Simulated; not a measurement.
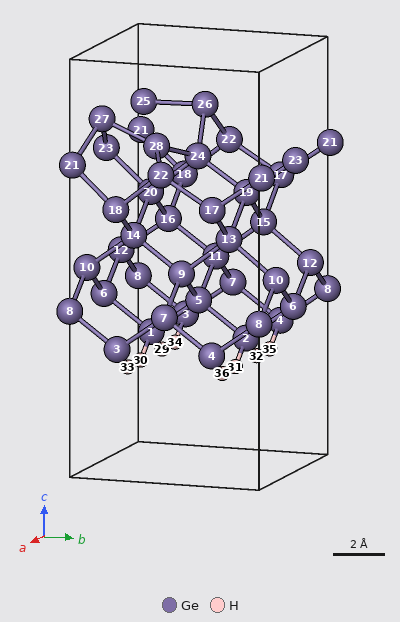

Fig. 1: The starting structure (ball-and-stick view of the cell of the calculation, with the vacuum cut short, seen slightly off an axis; atoms are numbered from 1 in the order of the input). An atom can appear more than once, as a periodic image.

**Ge₇H₂: geometry relaxation (part 1 of 3)**

- system: Ge₇H₂ (slab, 36 atoms in the cell)
- method: DFT LDA, scalar-relativistic, plane waves, PAW

The structure derives from an entry of the Crystallography Open Database. The run did not end well. The input holds or restrains some coordinates. Figures and captions count atoms from 1; the log counts them from 0 in places.

### What the program printed
```
Engine: dft, aarch64-unknown-linux-gnu
Pseudopotentials: kind: paw
Pseudopotential: Ge, paw, valence charge 14, recommended cutoff 420 eV (normal), Ge.paw
Pseudopotential: H, paw, valence charge 1, recommended cutoff 420 eV (normal), H.paw
Functional definition: SPW92
  exchange = slater_x
  correlation = pw_c
Crystal: 36 atoms, lattice volume = 1402.573 Å³
Basis set: ecut = 420 eV, 27467 PW (Γ)
Bands: 240, of which v1, the nominal top of the filled ones, is band 200 counted from 1 (199 counted from 0)
Symmetry: 2 space group operations
Space group: Pm (ITA 6), of the structure as read, at distance tolerance 1.1e-4 Å
k-points: 4 of 9 (time reversal used)
Non-local potential: Ge, projectors of the file, l = 0: 2, l = 1: 2, l = 2: 3, l = 3: 1
Non-local potential: H, projectors of the file, l = 0: 2, l = 1: 1
PAW form: soft (Blöchl's): semilocal exchange-correlation on the pseudo side does not see the compensation charge
PAW frozen core: Ge, regenerated for the run's functional, and the local potential with it (the file was generated under x = pbe(κ = 0.804, μ = 0.2195149727645171), c = pbe(β = 0.06672455060314922))
PAW one-centre angular grid: Ge, 590 points (default); XC on 64 Gauss nodes
PAW one-centre angular grid: H, 110 points (default); XC on 64 Gauss nodes
Initial density: superposition of atomic densities (neutral atoms: chi_scale 0, normalization atom), corrected by the library's trained network
Initial wavefunctions: pseudopotential atomic-orbital guess
Functional: x = slater, c = lda
SCF iter   1: F=—  HF=-118157.106982 eV  |F-HF|=—  |Δ(HF+E_count)|=         —  Δρ=5.50e-3  dr2=1.55e0  ethr=1.77e-3  p=-0.185 e·Å  D=-2.39e-2 V/Å  ΔV_dip=0.53 eV  dr2_dipole=4.37e-1  V_vac-E_F(+/−)=5.09/4.56 eV  ⟨swp⟩=6.0  Hψ=3330  notcnv=0  defer=79
efield: sawtooth ramp at fractional position 0.8805 (placed from the atoms, in the widest stretch of the axis that holds none; the zero of the levels goes with the place), width 0.0400; the density the first Hamiltonian is built on has a dipole p = -0.185 e·Å; the dipole correction subtracts the counter field D = -2.39e-2 V/Å, which shifts the + side's vacuum level by +0.53 eV against the − side's; the planar-averaged density in the ramp window peaks in size at 4.8e-5 e/Å³
preconditioner: auto → LDOS  [insulator: Δε(μ)=0.102 eV  Ē_g=21.860 eV  σ=0.050 eV  W_gap=0.85  n_scr=242 (ndim 8)  ℏωp=19.8 eV  f_vac=0.492  D(μ)=3.56/eV (n_scr^D=4)  ε∞_Penn≈1.8  β→1.0]
SCF iter   2: F=—  HF=-118157.052687 eV  |F-HF|=—  |Δ(HF+E_count)|=   5.43e-2  Δρ=3.41e-3  dr2=8.98e-1  ethr=3.87e-4  p=-0.185 e·Å  D=-2.38e-2 V/Å  ΔV_dip=0.53 eV  dr2_dipole=5.37e-2  V_vac-E_F(+/−)=4.92/4.39 eV  ⟨swp⟩=3.0  Hψ=1374  notcnv=0  defer=130
SCF iter   3: F=—  HF=-118156.902038 eV  |F-HF|=—  |Δ(HF+E_count)|=   1.51e-1  Δρ=1.31e-3  dr2=1.64e-1  ethr=2.25e-4  p=-0.098 e·Å  D=-1.27e-2 V/Å  ΔV_dip=0.28 eV  dr2_dipole=2.23e-2  V_vac-E_F(+/−)=4.99/4.71 eV  ⟨swp⟩=3.2  Hψ=1116  notcnv=0  defer=130
SCF iter   4: F=—  HF=-118156.889487 eV  |F-HF|=—  |Δ(HF+E_count)|=   1.26e-2  Δρ=7.88e-4  dr2=4.24e-2  ethr=4.10e-5  p=-0.117 e·Å  D=-1.51e-2 V/Å  ΔV_dip=0.34 eV  dr2_dipole=8.30e-3  V_vac-E_F(+/−)=4.98/4.65 eV  ⟨swp⟩=1.8  Hψ=1092  notcnv=0  defer=127
SCF iter   5: F=—  HF=-118156.886008 eV  |F-HF|=—  |Δ(HF+E_count)|=   3.48e-3  Δρ=4.39e-4  dr2=1.04e-2  ethr=1.06e-5  p=-0.108 e·Å  D=-1.39e-2 V/Å  ΔV_dip=0.31 eV  dr2_dipole=1.85e-4  V_vac-E_F(+/−)=4.98/4.67 eV  ⟨swp⟩=2.0  Hψ=968  notcnv=0  defer=127
SCF iter   6: F=—  HF=-118156.885057 eV  |F-HF|=—  |Δ(HF+E_count)|=   9.51e-4  Δρ=2.22e-4  dr2=1.94e-3  ethr=2.60e-6  p=-0.113 e·Å  D=-1.45e-2 V/Å  ΔV_dip=0.32 eV  dr2_dipole=5.84e-5  V_vac-E_F(+/−)=4.98/4.66 eV  ⟨swp⟩=2.0  Hψ=1032  notcnv=0  defer=127
SCF iter   7: F=—  HF=-118156.884827 eV  |F-HF|=—  |Δ(HF+E_count)|=   2.30e-4  Δρ=9.87e-5  dr2=3.31e-4  ethr=4.86e-7  p=-0.113 e·Å  D=-1.46e-2 V/Å  ΔV_dip=0.32 eV  dr2_dipole=3.91e-7  V_vac-E_F(+/−)=4.99/4.66 eV  ⟨swp⟩=2.0  Hψ=1102  notcnv=0  defer=127
SCF iter   8: F=—  HF=-118156.884804 eV  |F-HF|=—  |Δ(HF+E_count)|=   2.30e-5  Δρ=4.62e-5  dr2=8.25e-5  ethr=8.28e-8  p=-0.113 e·Å  D=-1.45e-2 V/Å  ΔV_dip=0.32 eV  dr2_dipole=4.67e-6  V_vac-E_F(+/−)=4.99/4.67 eV  ⟨swp⟩=2.0  Hψ=1062  notcnv=0  defer=127
SCF iter   9: F=—  HF=-118156.884797 eV  |F-HF|=—  |Δ(HF+E_count)|=   6.44e-6  Δρ=2.26e-5  dr2=2.41e-5  ethr=5.62e-9  p=-0.113 e·Å  D=-1.46e-2 V/Å  ΔV_dip=0.32 eV  dr2_dipole=2.63e-6  V_vac-E_F(+/−)=4.99/4.66 eV  ⟨swp⟩=13.8  Hψ=4465  notcnv=0
SCF iter  10: F=-118156.884791 eV  HF=-118156.884796 eV  |F-HF|=5.01e-6  |Δ(HF+E_count)|=   1.05e-6  Δρ=1.16e-5  dr2=6.85e-6  ethr=5.62e-9  p=-0.113 e·Å  D=-1.46e-2 V/Å  ΔV_dip=0.32 eV  dr2_dipole=3.18e-8  V_vac-E_F(+/−)=4.99/4.66 eV  ⟨swp⟩=7.0  Hψ=3303  notcnv=0
SCF 1 converged in 10 iterations: F = -118156.884791 eV  dr2 = 6.85e-6
  greatest PAW one-centre occupation: 0.998 electrons in one spin orbital (limit 2), on the Ge atom at site 27 (counted from 0), in its partial waves of l = 2
relax step   1: F+E_penalty+E_count = -118156.88479130 eV  Δ(F+E_penalty+E_count) = +0.000e0 eV  max|allowed force component| = 3.133e-1 eV/Å  Δτ_max = 0.0000 Å  (10 SCF iters, dr2 threshold 2.25e-5 eV, accepted)
Initial density: handed on by an earlier stage of this run
Initial wavefunctions: those handed on with the density
iter 1 solved again at ethr=1.39e-5 eV; its pass at ethr=3.10e-3 eV (dr2=5.57e-2 eV) is discarded
SCF iter   1: F=—  HF=-118156.930504 eV  |F-HF|=—  |Δ(HF+E_count)|=         —  Δρ=1.22e-3  dr2=5.73e-2  ethr=1.39e-5  p=-0.113 e·Å  D=-1.46e-2 V/Å  ΔV_dip=0.32 eV  dr2_dipole=4.17e-3  V_vac-E_F(+/−)=5.01/4.69 eV  ⟨swp⟩=2.0  Hψ=2422  notcnv=0  defer=127
efield: sawtooth ramp at fractional position 0.8805 (handed on by an earlier solve), width 0.0400; the density the first Hamiltonian is built on has a dipole p = -0.113 e·Å; the dipole correction subtracts the counter field D = -1.46e-2 V/Å, which shifts the + side's vacuum level by +0.32 eV against the − side's; the planar-averaged density in the ramp window peaks in size at 9.5e-6 e/Å³
preconditioner: auto → LDOS  [insulator: Δε(μ)=0.094 eV  Ē_g=21.854 eV  σ=0.050 eV  W_gap=0.71  n_scr=242 (ndim 8)  ℏωp=19.8 eV  f_vac=0.490  D(μ)=9.48/eV (n_scr^D=26)  ε∞_Penn≈1.8  β→1.0]
SCF iter   2: F=—  HF=-118156.923285 eV  |F-HF|=—  |Δ(HF+E_count)|=   7.22e-3  Δρ=6.04e-4  dr2=1.32e-2  ethr=1.39e-5  p=-0.118 e·Å  D=-1.53e-2 V/Å  ΔV_dip=0.34 eV  dr2_dipole=3.66e-4  V_vac-E_F(+/−)=5.01/4.67 eV  ⟨swp⟩=2.0  Hψ=1034  notcnv=0  defer=127
SCF iter   3: F=—  HF=-118156.922974 eV  |F-HF|=—  |Δ(HF+E_count)|=   3.10e-4  Δρ=4.51e-4  dr2=1.13e-2  ethr=3.30e-6  p=-0.117 e·Å  D=-1.51e-2 V/Å  ΔV_dip=0.33 eV  dr2_dipole=6.68e-4  V_vac-E_F(+/−)=5.02/4.68 eV  ⟨swp⟩=2.0  Hψ=1297  notcnv=0  defer=127
SCF iter   4: F=—  HF=-118156.921424 eV  |F-HF|=—  |Δ(HF+E_count)|=   1.55e-3  Δρ=2.46e-4  dr2=3.68e-3  ethr=2.81e-6  p=-0.120 e·Å  D=-1.55e-2 V/Å  ΔV_dip=0.34 eV  dr2_dipole=2.58e-4  V_vac-E_F(+/−)=5.01/4.67 eV  ⟨swp⟩=2.0  Hψ=1039  notcnv=0  defer=127
SCF iter   5: F=—  HF=-118156.921249 eV  |F-HF|=—  |Δ(HF+E_count)|=   1.75e-4  Δρ=1.20e-4  dr2=6.60e-4  ethr=9.19e-7  p=-0.120 e·Å  D=-1.54e-2 V/Å  ΔV_dip=0.34 eV  dr2_dipole=9.78e-5  V_vac-E_F(+/−)=5.01/4.67 eV  ⟨swp⟩=2.0  Hψ=1088  notcnv=0  defer=127
SCF iter   6: F=—  HF=-118156.921179 eV  |F-HF|=—  |Δ(HF+E_count)|=   7.07e-5  Δρ=5.88e-5  dr2=2.00e-4  ethr=1.65e-7  p=-0.121 e·Å  D=-1.57e-2 V/Å  ΔV_dip=0.35 eV  dr2_dipole=1.03e-5  V_vac-E_F(+/−)=5.01/4.67 eV  ⟨swp⟩=2.0  Hψ=1047  notcnv=0  defer=127
SCF iter   7: F=—  HF=-118156.921164 eV  |F-HF|=—  |Δ(HF+E_count)|=   1.49e-5  Δρ=2.68e-5  dr2=3.43e-5  ethr=5.00e-8  p=-0.121 e·Å  D=-1.56e-2 V/Å  ΔV_dip=0.35 eV  dr2_dipole=9.20e-6  V_vac-E_F(+/−)=5.01/4.67 eV  ⟨swp⟩=2.0  Hψ=1036  notcnv=0  defer=127
SCF iter   8: F=—  HF=-118156.921165 eV  |F-HF|=—  |Δ(HF+E_count)|=   1.38e-6  Δρ=1.18e-5  dr2=7.06e-6  ethr=8.57e-9  p=-0.121 e·Å  D=-1.57e-2 V/Å  ΔV_dip=0.35 eV  dr2_dipole=1.16e-6  V_vac-E_F(+/−)=5.01/4.67 eV  ⟨swp⟩=2.0  Hψ=1057  notcnv=0  defer=127
SCF iter   9: F=-118156.921164 eV  HF=-118156.921165 eV  |F-HF|=1.06e-6  |Δ(HF+E_count)|=   1.81e-7  Δρ=5.21e-6  dr2=1.24e-6  ethr=1.53e-9  p=-0.121 e·Å  D=-1.57e-2 V/Å  ΔV_dip=0.35 eV  dr2_dipole=2.19e-7  V_vac-E_F(+/−)=5.01/4.67 eV  ⟨swp⟩=12.5  Hψ=3763  notcnv=0
SCF 2 converged in 9 iterations: F = -118156.921164 eV  dr2 = 1.24e-6
relax step   2: F+E_penalty+E_count = -118156.92116380 eV  Δ(F+E_penalty+E_count) = -3.637e-2 eV  max|allowed force component| = 1.406e-1 eV/Å  Δτ_max = 0.0819 Å  (9 SCF iters, dr2 threshold 6.13e-6 eV, accepted)
SCF iter   1: F=—  HF=-118156.948711 eV  |F-HF|=—  |Δ(HF+E_count)|=         —  Δρ=1.62e-3  dr2=8.42e-2  ethr=2.79e-4  p=-0.121 e·Å  D=-1.57e-2 V/Å  ΔV_dip=0.35 eV  dr2_dipole=2.22e-3  V_vac-E_F(+/−)=5.02/4.68 eV  ⟨swp⟩=3.2  Hψ=1418  notcnv=0  defer=127
efield: sawtooth ramp at fractional position 0.8805 (handed on by an earlier solve), width 0.0400; the density the first Hamiltonian is built on has a dipole p = -0.121 e·Å; the dipole correction subtracts the counter field D = -1.57e-2 V/Å, which shifts the + side's vacuum level by +0.35 eV against the − side's; the planar-averaged density in the ramp window peaks in size at 8.3e-6 e/Å³
preconditioner: auto → LDOS  [insulator: Δε(μ)=0.115 eV  Ē_g=21.861 eV  σ=0.050 eV  W_gap=0.79  n_scr=242 (ndim 8)  ℏωp=19.8 eV  f_vac=0.491  D(μ)=10.29/eV (n_scr^D=32)  ε∞_Penn≈1.8  β→1.0]
SCF iter   2: F=—  HF=-118156.939433 eV  |F-HF|=—  |Δ(HF+E_count)|=   9.28e-3  Δρ=7.75e-4  dr2=2.67e-2  ethr=2.11e-5  p=-0.127 e·Å  D=-1.64e-2 V/Å  ΔV_dip=0.36 eV  dr2_dipole=3.24e-4  V_vac-E_F(+/−)=5.03/4.66 eV  ⟨swp⟩=2.0  Hψ=1535  notcnv=0  defer=127
SCF iter   3: F=—  HF=-118156.937752 eV  |F-HF|=—  |Δ(HF+E_count)|=   1.68e-3  Δρ=5.70e-4  dr2=1.94e-2  ethr=6.67e-6  p=-0.123 e·Å  D=-1.59e-2 V/Å  ΔV_dip=0.35 eV  dr2_dipole=5.92e-4  V_vac-E_F(+/−)=5.03/4.68 eV  ⟨swp⟩=2.0  Hψ=1300  notcnv=0  defer=127
SCF iter   4: F=—  HF=-118156.935270 eV  |F-HF|=—  |Δ(HF+E_count)|=   2.48e-3  Δρ=2.99e-4  dr2=5.82e-3  ethr=4.84e-6  p=-0.130 e·Å  D=-1.67e-2 V/Å  ΔV_dip=0.37 eV  dr2_dipole=1.42e-4  V_vac-E_F(+/−)=5.03/4.66 eV  ⟨swp⟩=2.0  Hψ=1019  notcnv=0  defer=127
SCF iter   5: F=—  HF=-118156.934647 eV  |F-HF|=—  |Δ(HF+E_count)|=   6.23e-4  Δρ=1.51e-4  dr2=9.82e-4  ethr=1.46e-6  p=-0.128 e·Å  D=-1.66e-2 V/Å  ΔV_dip=0.37 eV  dr2_dipole=9.99e-5  V_vac-E_F(+/−)=5.03/4.67 eV  ⟨swp⟩=2.0  Hψ=1007  notcnv=0  defer=127
SCF iter   6: F=—  HF=-118156.934737 eV  |F-HF|=—  |Δ(HF+E_count)|=   8.99e-5  Δρ=6.29e-5  dr2=1.71e-4  ethr=2.46e-7  p=-0.130 e·Å  D=-1.67e-2 V/Å  ΔV_dip=0.37 eV  dr2_dipole=1.78e-5  V_vac-E_F(+/−)=5.03/4.66 eV  ⟨swp⟩=2.0  Hψ=1137  notcnv=0  defer=127
SCF iter   7: F=—  HF=-118156.934726 eV  |F-HF|=—  |Δ(HF+E_count)|=   1.09e-5  Δρ=2.62e-5  dr2=3.29e-5  ethr=4.27e-8  p=-0.130 e·Å  D=-1.67e-2 V/Å  ΔV_dip=0.37 eV  dr2_dipole=7.88e-6  V_vac-E_F(+/−)=5.03/4.66 eV  ⟨swp⟩=2.0  Hψ=1050  notcnv=0  defer=127
SCF iter   8: F=—  HF=-118156.934728 eV  |F-HF|=—  |Δ(HF+E_count)|=   2.41e-6  Δρ=1.15e-5  dr2=7.81e-6  ethr=8.22e-9  p=-0.130 e·Å  D=-1.67e-2 V/Å  ΔV_dip=0.37 eV  dr2_dipole=2.08e-6  V_vac-E_F(+/−)=5.03/4.66 eV  ⟨swp⟩=2.0  Hψ=1044  notcnv=0  defer=127
SCF iter   9: F=—  HF=-118156.934728 eV  |F-HF|=—  |Δ(HF+E_count)|=   3.08e-7  Δρ=5.55e-6  dr2=1.76e-6  ethr=1.95e-9  p=-0.130 e·Å  D=-1.67e-2 V/Å  ΔV_dip=0.37 eV  dr2_dipole=2.62e-7  V_vac-E_F(+/−)=5.03/4.66 eV  ⟨swp⟩=2.0  Hψ=1314  notcnv=0  defer=127
SCF iter  10: F=-118156.934728 eV  HF=-118156.934728 eV  |F-HF|=1.83e-7  |Δ(HF+E_count)|=   5.79e-8  Δρ=2.70e-6  dr2=2.84e-7  ethr=3.09e-10  p=-0.130 e·Å  D=-1.67e-2 V/Å  ΔV_dip=0.37 eV  dr2_dipole=2.74e-8  V_vac-E_F(+/−)=5.03/4.66 eV  ⟨swp⟩=12.8  Hψ=4096  notcnv=0
SCF 3 converged in 10 iterations: F = -118156.934728 eV  dr2 = 2.84e-7
relax step   3: F+E_penalty+E_count = -118156.93472794 eV  Δ(F+E_penalty+E_count) = -1.356e-2 eV  max|allowed force component| = 7.708e-2 eV/Å  Δτ_max = 0.1193 Å  (10 SCF iters, dr2 threshold 1.24e-6 eV, accepted)
```

The LDA relaxation behind this (36 atoms in its input) was stopped at its time limit after 7 min of wall time on 4 threads of Arm Neoverse V1, with a peak memory of 5 GiB. Command: `dft run input.yaml --threads 4 --pin off --max-ram 12288MiB --backend cpu --events-out ev --progress --plain --runs-dir out`. The host was shared with other jobs. The program was a development build.
